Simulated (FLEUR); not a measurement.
**TiTe: 5 runs along one coordinate**

System: TiTe (4 atoms in the cell).
Method: Kohn-Sham DFT of a periodic cell, LDA, all-electron, no spin polarisation (FLEUR MaX-R8.1 (later development tree)).

The 5 runs differ only in the geometry, by an even scaling of the cell at fixed fractional positions. The structure derives from an entry of the Crystallography Open Database.

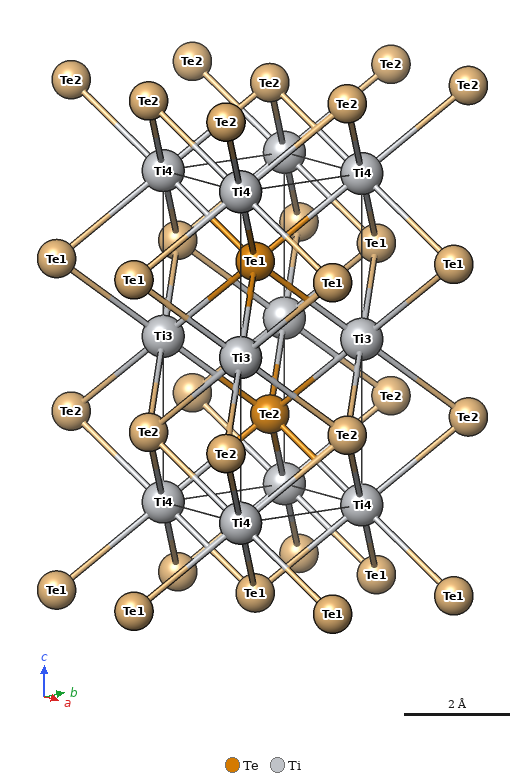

Figure 1. The structure of run 3 (ball-and-stick view of the cell of the calculation, seen slightly off an axis; neighbours outside the cell are drawn fainter; atoms are numbered from 1 in the order of the input). An atom can appear more than once, as a periodic image.

**Input of run 3**
```
<?xml version="1.0" encoding="UTF-8" standalone="no"?>
<fleurInput fleurInputVersion="0.39">
   <comment>
      TiTe                                                                                                
   </comment>
   <calculationSetup>
      <cutoffs Kmax="4.34" Gmax="13.4" GmaxXC="13.4" numbands="0"/>
      <scfLoop itmax="60" minDistance="0.00001" maxIterBroyd="15" imix="Anderson" alpha="0.05" precondParam="0.0" spinf="2.0" sdNocoIR="T"/>
      <coreElectrons ctail="T" frcor="F" kcrel="0" coretail_lmax="0"/>
      <xcFunctional name="vwn" relativisticCorrections="F"/>
      <magnetism jspins="1"/>
      <soc l_soc="F" theta="0.0" phi="0.0" spav="F"/>
      <expertModes spex="0" secvar="F"/>
      <geometryOptimization l_f="F" forcealpha="1.0" forcemix="BFGS" epsdisp="0.00001" epsforce="0.00001"/>
      <ldaU l_linMix="F" mixParam="0.05" spinf="1.0"/>
   </calculationSetup>
   <cell>
      <bzIntegration valenceElectrons="68.0" mode="hist" fermiSmearingEnergy="0.00183747">
         <kPointListSelection listName="default-1"/>
         <!-- k-points included here -->
         <xi:include xmlns:xi="http://www.w3.org/2001/XInclude" href="kpts.xml"> </xi:include>
      </bzIntegration>
      <!-- symmetry operations included here -->
      <xi:include xmlns:xi="http://www.w3.org/2001/XInclude" href="sym.xml"> </xi:include>
      <bulkLattice scale="1.0000000000">
         <bravaisMatrix>
            <row-1>    7.2603277707132001     0.0000000000000000     0.0000000000000000</row-1>
            <row-2>   -3.6301638853566001     6.2876282891640356     0.0000000000000000</row-2>
            <row-3>    0.0000000000000000     0.0000000000000000    12.0999163758137982</row-3>
         </bravaisMatrix>
      </bulkLattice>
   </cell>
   <atomSpecies>
      <species name="Tellurium (Te)" element="Te" atomicNumber="52">
         <mtSphere radius="2.39" gridPoints="813" logIncrement="0.016"/>
         <atomicCutoffs lmax="10" lnonsphr="10"/>
         <electronConfig flipSpins="F">
            <coreConfig>(1s1/2) (2s1/2) (2p1/2) (2p3/2) (3s1/2) (3p1/2) (3p3/2) (4s1/2) (3d3/2) (3d5/2)</coreConfig>
            <valenceConfig>(4p1/2) (4p3/2) (5s1/2) (4d3/2) (4d5/2) (5p1/2) (5p3/2)</valenceConfig>
            <stateOccupation state="(5p1/2)" spinUp="0.666667" spinDown="0.666667"/>
            <stateOccupation state="(5p3/2)" spinUp="1.333333" spinDown="1.333333"/>
         </electronConfig>
         <energyParameters s="5" p="5" d="5" f="4"/>
         <lo type="SCLO" l="1" n="4" eDeriv="0"/>
         <lo type="SCLO" l="1" n="4" eDeriv="1"/>
         <lo type="SCLO" l="2" n="4" eDeriv="0"/>
         <lo type="SCLO" l="2" n="4" eDeriv="1"/>
         <lo type="SCLO" l="0" n="5" eDeriv="2"/>
         <lo type="SCLO" l="3" n="4" eDeriv="2"/>
      </species>
      <species name="Titanium (Ti)" element="Ti" atomicNumber="22">
         <mtSphere radius="2.26" gridPoints="771" logIncrement="0.016"/>
         <atomicCutoffs lmax="9" lnonsphr="9"/>
         <electronConfig flipSpins="F">
            <coreConfig>(1s1/2) (2s1/2) (2p1/2) (2p3/2)</coreConfig>
            <valenceConfig>(3s1/2) (3p1/2) (3p3/2) (4s1/2) (3d3/2) (3d5/2)</valenceConfig>
            <stateOccupation state="(3d3/2)" spinUp="0.400000" spinDown="0.400000"/>
            <stateOccupation state="(3d5/2)" spinUp="0.600000" spinDown="0.600000"/>
         </electronConfig>
         <energyParameters s="4" p="4" d="3" f="4"/>
         <lo type="SCLO" l="0" n="3" eDeriv="0"/>
         <lo type="SCLO" l="1" n="3" eDeriv="0"/>
         <lo type="SCLO" l="1" n="3" eDeriv="1"/>
         <lo type="SCLO" l="2" n="3" eDeriv="2"/>
         <lo type="SCLO" l="3" n="4" eDeriv="2"/>
      </species>
   </atomSpecies>
   <atomGroups>
      <atomGroup species="Tellurium (Te)">
         <relPos label="                   1">-1.000/3.000 1.000/3.000 -1.000/4.000</relPos>
         <relPos label="                   2">1.000/3.000 -1.000/3.000 1.000/4.000</relPos>
         <force calculate="T" relaxXYZ="TTT"/>
      </atomGroup>
      <atomGroup species="Titanium (Ti)">
         <relPos label="                   3">.0000000000 .0000000000 1.000/2.000</relPos>
         <relPos label="                   4">.0000000000 .0000000000 .0000000000</relPos>
         <force calculate="T" relaxXYZ="TTT"/>
      </atomGroup>
   </atomGroups>
   <output dos="F" band="F" slice="F">
      <checks vchk="F" cdinf="F"/>
      <bandDOS minEnergy="-.5*Htr" maxEnergy="0.5*Htr" sigma="0.015" storeEVData="T"/>
      <vacuumDOS vacdos="F" integ="F" star="F" nstars="0" locx1="0.0" locy1="0.0" locx2="0.0" locy2="0.0" nstm="0" tworkf="0.0"/>
      <unfoldingBand unfoldBand="F" supercellX="1" supercellY="1" supercellZ="1"/>
      <plotting iplot="0" polar="F">
         <plot TwoD="T" vec1="  1.0  0.0  0.0" vec2="  0.0  1.0  0.0" vec3="  0.0  0.0  1.0" zero="  0.0  0.0  0.0" file="plot"/>
      </plotting>
      <chargeDensitySlicing numkpt="0" minEigenval="0.0" maxEigenval="0.0" nnne="0" pallst="F"/>
      <specialOutput eonly="F"/>
      <moessbauerParams electricFieldGradient="T" isomerShift="T" coreHyperfine="T" valenceHyperfine="T"/>
      <magneticCircularDichroism mcd="F" energyLo="-10.0" energyUp="0.0"/>
   </output>
  <!-- We include the file relax.xml here to enable relaxations (see documentation) -->
  <xi:include xmlns:xi="http://www.w3.org/2001/XInclude" href="relax.xml"> <xi:fallback/> </xi:include>
</fleurInput>
```

Command:
```bash
inpgen -f crystal.txt -profile fastHighL; fleur_MPI
```

Lattice vectors (Å) and fractional positions of run 3:
```
   3.842000    0.000000    0.000000
  -1.921000    3.327270    0.000000
   0.000000    0.000000    6.403000
Te  0.666667  0.333333  0.750000
Te  0.333333  0.666667  0.250000
Ti  0.000000  0.000000  0.500000
Ti  0.000000  0.000000  0.000000
```

Run 4 has the same physical settings and fractional positions; its lattice vectors (Å) are:
```
   3.892558    0.000000    0.000000
  -1.946279    3.371054    0.000000
   0.000000    0.000000    6.487260
```

**Results, with one run withheld**

```csv
run,volume per atom (Å³),"free energy per atom, from the lowest run given (meV)"
1,19.235,31.55
2,19.644,14.57
3,20.463,0.00
4,21.281,?
5,21.691,17.22
```

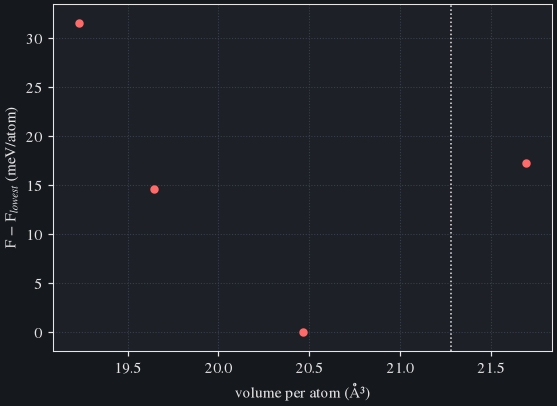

Figure 2. Free energy per atom of the runs given; the dotted line marks run 4.

Fit the runs given and predict run 4.

A quadratic polynomial in V^(−2/3) (the Birch–Murnaghan form), fitted to the 4 runs given, misses them by at most 0.07 meV per atom. With x = V^(−2/3) − 0.13472 Å⁻², it reads F = 1.823 + 2650.6 x + 8.3874e+05 x² (meV per atom). At run 4 it gives 6.89 meV per atom, and the run itself gives 6.99. The fit has its minimum at 20.584 Å³ per atom, where V d²F/dV² gives 103 GPa. Cell shape and fractional positions are held, so this is the stiffness under even scaling; the relaxed bulk modulus wasn't computed.

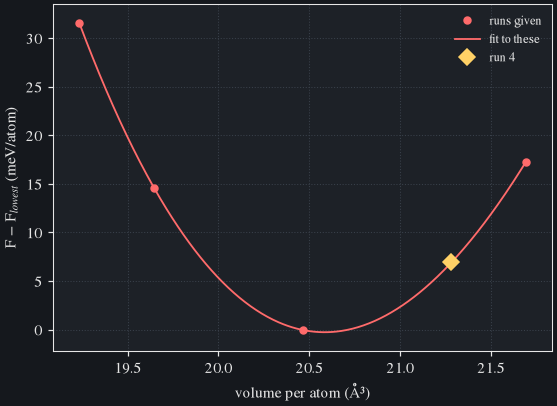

Figure 3. The fit and the withheld run.

**Output (run 4)**
```
Welcome to FLEUR        (www.flapw.de)
      MaX-Release 8.1          (www.max-centre.eu)

 ========== k-point set info ==========
 Selected k-point list: default-1
 k-point list type: mesh
 8 x 8 x 4
 Number of k points: 30

 ------------Calculation Setup---------------------------
 Number of MPI-tasks      :            1
 Number of PE/node        :            1
 Number of OMP-threads    :            1
 Most efficient MPI parallelization for:
           1           2           3           5           6          10          15          30
 Additional eigenvalue parallelization possible
 Number of basis functions:          973
 Approximate size of matrices (H+S) per k-point:         0.014 GB
 --------------------------------------------------------

 Iteration:     1   Distance:       6.36560722 me/bohr^3

 Iteration:     2   Distance:       5.80614310 me/bohr^3

 Iteration:     3   Distance:       3.46531160 me/bohr^3

 Iteration:     4   Distance:       1.51094274 me/bohr^3

 Iteration:     5   Distance:       1.22360130 me/bohr^3

 Iteration:     6   Distance:       0.30226566 me/bohr^3

 Iteration:     7   Distance:       0.25104821 me/bohr^3

 Iteration:     8   Distance:       0.04403411 me/bohr^3

 Iteration:     9   Distance:       0.03769683 me/bohr^3

 Iteration:    10   Distance:       0.01077959 me/bohr^3

 Iteration:    11   Distance:       0.00123063 me/bohr^3

 Iteration:    12   Distance:       0.00132830 me/bohr^3

 Iteration:    13   Distance:       0.00012083 me/bohr^3

 Iteration:    14   Distance:       0.00002226 me/bohr^3

 Iteration:    15   Distance:       0.00003124 me/bohr^3

 Iteration:    16   Distance:       0.00002547 me/bohr^3

 Iteration:    17   Distance:       0.00001016 me/bohr^3

 Iteration:    18   Distance:       0.00000291 me/bohr^3

 ********************************************************************
 Run finished successfully
 Stop message:
   all done
 ********************************************************************
```

Timing: 5 timed runs behind this (LDA equation of state; inputs of 4 atoms) took 2.5 to 3.3 min of wall time each (median 2.9 min), on one thread of Arm Neoverse V2. The hosts were shared with other jobs, which can slow a run.
